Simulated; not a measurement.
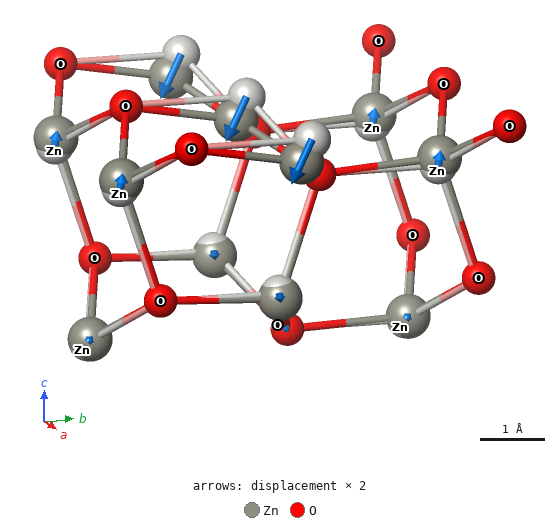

This is a relaxation of a slab of composition ZnO (cut from the P6_3mc phase). The starting structure is drawn faded, the final one solid; blue arrows show the displacements, magnified 2 times.

A ball-and-stick model of the atoms within 5.0 Å of the atom that moves most (axes of the 2 × 2 repeat of the cell, outlined in the plane, without the vacuum (origin shifted)), seen slightly off an axis.

Case: (1 0 0) slab, atoms relaxed. The slab is the (1 0 0) face of ZnO.

Method: DFT PBE, scalar-relativistic, plane waves, PAW. (plane-wave cutoff 420 eV; k-point mesh 8 × 5 × 1; occupations gaussian; smearing width 0.05 eV; no spin polarisation; dipole correction; atoms relaxed in a fixed cell; force threshold 0.02 eV/Å; at most 60 steps)

> Describe the change and its energy.

The largest moves relative to the structure's centre, 0.39 Å, are those of Zn atoms. Largest moves by element: Zn 0.39 Å, O 0.04 Å. The cell stays as it was. Some distances before and after: O–Zn 2.007 → 1.863 Å, O–Zn 1.999 → 2.097 Å, O–Zn 1.999 → 1.931 Å, O–Zn 1.999 → 2.066 Å. Bond angles that change, for instance: Zn–O–Zn 110.3° → 99.1°, O–Zn–O 108.7° → 118.9°, Zn–O–Zn 110.3° → 116.2°. The energy falls by 0.752 eV per cell of the calculation in 4 accepted moves (5 points after the start). Largest force component: 1.4 eV/Å at the start, 0.015 eV/Å at the end. The line search rejected the trial step at point 4 of the run, counted from 0.

The PBE relaxation behind this (16 atoms in its input) needed 1.9 min of wall time on 4 threads of Arm Neoverse V2, with a peak memory of 1.3 GiB. The command was `dft run input.yaml --threads 4 --pin off --max-ram 8192MiB --backend cpu --events-out ev --progress --plain --runs-dir out`. The host was shared, and the program was a development build.
